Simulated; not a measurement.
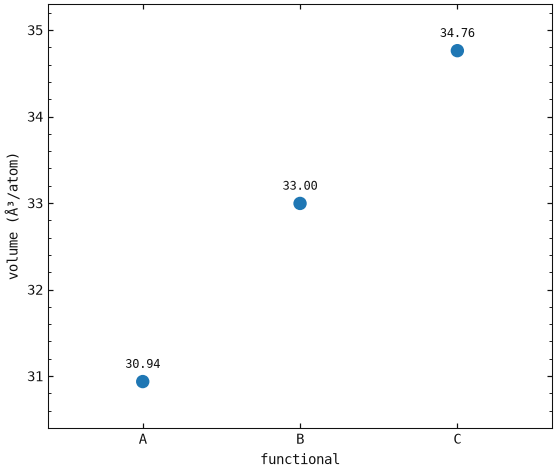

The plot gives the computed volume by functional for SrTl, space group Pm-3m (No. 221). The labels are replaced by letters. In alphabetical order the cases are: LDA; PBE; PBE+D3(BJ).

Cell as given: a = 4.032 Å, b = 4.032 Å, c = 4.032 Å, α = 90.00°, β = 90.00°, γ = 90.00°; 2 atoms.

Computed with an electronic-structure code: volume and cell lengths of one structure relaxed by several density functionals; plane waves with PAW datasets, Γ-centred k mesh. All runs: no spin polarisation.

occupations Gaussian; smearing width 0.1 eV.

The space group named is that of the starting cell.

> Which letter stands for which functional?

A: LDA (30.9 Å³/atom); B: PBE+D3(BJ) (33.0 Å³/atom); C: PBE (34.8 Å³/atom).

Cost: 3 of the runs behind this (inputs of 2 atoms) took 37 to 38 s of wall time each, on one thread of Intel Xeon at 2.5 GHz (Skylake/Cascade Lake). The hosts were shared, so the times are rough. The program was a development build.
